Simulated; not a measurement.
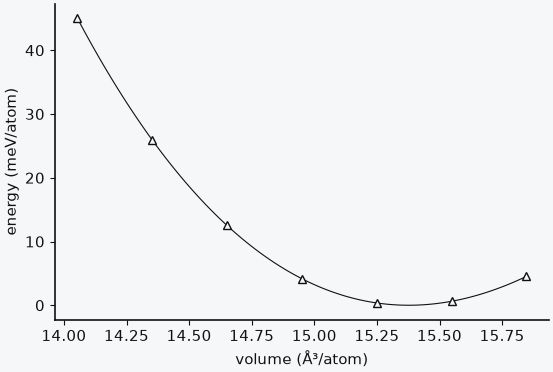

The plot gives the computed energy against volume for Si, space group I4_1/amd (No. 141).

Starting cell:
```cif
data_structure
_symmetry_space_group_name_H-M 'P 1'
_symmetry_Int_Tables_number 1
_cell_length_a 3.6075
_cell_length_b 3.6075
_cell_length_c 3.6075
_cell_angle_alpha 97.803
_cell_angle_beta 97.803
_cell_angle_gamma 136.757
_cell_volume 29.90
loop_
_atom_site_label
_atom_site_type_symbol
_atom_site_fract_x
_atom_site_fract_y
_atom_site_fract_z
_atom_site_occupancy
Si1 Si 0.50000 0.50000 0.00000 1
Si2 Si 0.25000 0.75000 0.50000 1
```

Computed with an electronic-structure code: plane-wave DFT, no spin polarisation; energies at scaled volumes of the given cell, shape and fractions fixed, counted from the fit's minimum, third-order Birch-Murnaghan fit. Level: PBE.

k mesh 11×11×11; occupations Fermi–Dirac; smearing width 0.05 eV; potentials built-in PAW; wave cutoff 420 eV; density cutoff 1680 eV.

From this curve and the settings, what does the calculation give for the pressure at the same points?

The pressure falls from 11.86 GPa at volume 14.053 Å³/atom to −2.99 GPa at 15.847 Å³/atom, and changes sign near 15.38 Å³/atom.

| volume (Å³/atom) | pressure (GPa) |
| --- | --- |
| 14.053 | 11.86 |
| 14.352 | 8.67 |
| 14.651 | 5.79 |
| 14.950 | 3.21 |
| 15.249 | 0.91 |
| 15.548 | −1.15 |
| 15.847 | −2.99 |

Keep in mind: the atomic fractions, and in a volume scan the shape, are frozen while scaling, which makes layered, chain and framework solids too stiff.

The PBE equation of state behind this (2 atoms in its input) took 9.8 s (wall time) on 2 threads of Intel Xeon Platinum 8488C (Sapphire Rapids). The host was shared, and the program was a development build.
